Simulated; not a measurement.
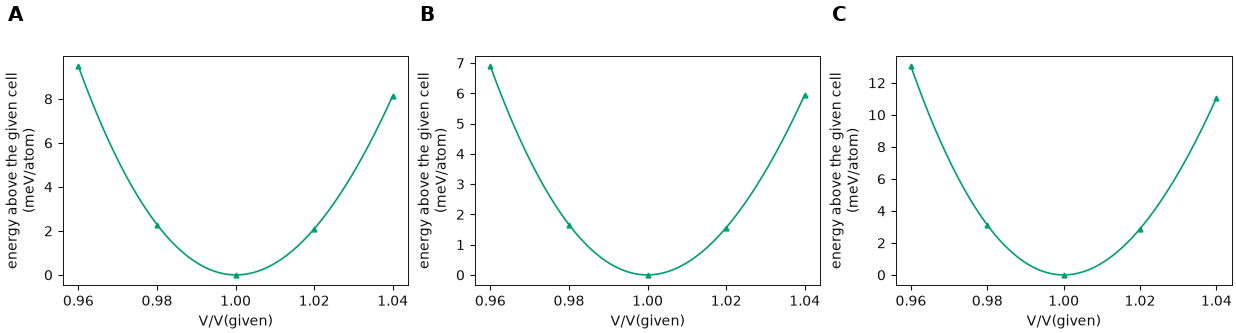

Each panel shows the energy above the given cell against V/V(given) for one of these solids: MgTe, P6_3mc (No. 186), 33.4 Å³/atom; ScTe, P6_3/mmc (No. 194), 25.3 Å³/atom; SiO₂, P4_2/mnm (No. 136), 7.8 Å³/atom.

How it was computed, with an electronic-structure code: plane-wave density functional theory, PAW datasets, Gaussian smearing 0.05 eV: equation of state, the given zero-pressure cell scaled in volume with shape and atoms relaxed (as far as symmetry leaves them free). Level: r2SCAN with rVV10, no spin polarisation. The state reached is without moments.

Q: Which panel belongs to which solid?

A: A is ScTe (energy above the given cell from 0.00 meV/atom to 9.48 meV/atom); B is MgTe (energy above the given cell from 0.00 meV/atom to 6.89 meV/atom); C is SiO₂ (energy above the given cell from 0.00 meV/atom to 13.03 meV/atom).

For MgTe, limits of the calculation: no spin-orbit coupling, which matters for these elements.

For ScTe, limits of the calculation: no spin-orbit coupling, which matters for these elements.

Timing: 15 of the runs behind this (inputs of 4 to 6 atoms) needed 5.6 to 15 s of wall time each (median 11 s), on 4 threads of Arm Neoverse V1 or Arm Neoverse V2. The hosts were shared with other jobs. The program was a development build.
